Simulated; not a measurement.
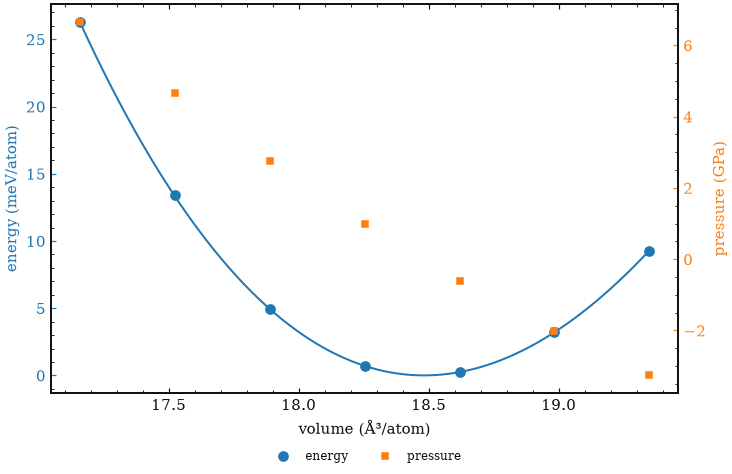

The plot gives the computed energy and pressure against volume for Ge, space group Cmcm (No. 63).

Starting cell:
```cif
data_structure
_symmetry_space_group_name_H-M 'P 1'
_symmetry_Int_Tables_number 1
_cell_length_a 2.9911
_cell_length_b 2.9911
_cell_length_c 4.7276
_cell_angle_alpha 90.000
_cell_angle_beta 90.000
_cell_angle_gamma 120.332
_cell_volume 36.51
loop_
_atom_site_label
_atom_site_type_symbol
_atom_site_fract_x
_atom_site_fract_y
_atom_site_fract_z
_atom_site_occupancy
Ge1 Ge 0.33345 0.66655 0.25000 1
Ge2 Ge 0.66655 0.33345 0.75000 1
```

Calculation: plane-wave DFT, no spin polarisation; energies at scaled volumes of the given cell, shape and fractions fixed, counted from the fit's minimum, third-order Birch-Murnaghan fit. Level: HSE06.

k mesh 6×6×4; occupations Fermi–Dirac; smearing width 0.05 eV; potentials built-in PAW; wave cutoff 420 eV; density cutoff 1680 eV.

Tabulate the plotted points.

```tsv
volume (Å³/atom)	energy (meV/atom)	pressure (GPa)
17.16	26.30	6.66
17.52	13.40	4.67
17.89	4.94	2.76
18.25	0.68	1.00
18.62	0.25	-0.60
18.98	3.24	-2.02
19.35	9.27	-3.26
```

Keep in mind: the atomic fractions, and in a volume scan the shape, are frozen while scaling, which makes layered, chain and framework solids too stiff.

Run time: a run of the HSE06 equation of state behind this (2 atoms in its input) took 2.2 min of wall time on 2 threads of AMD EPYC 7R13 (Zen 3). The host was shared, and the program was a development build.
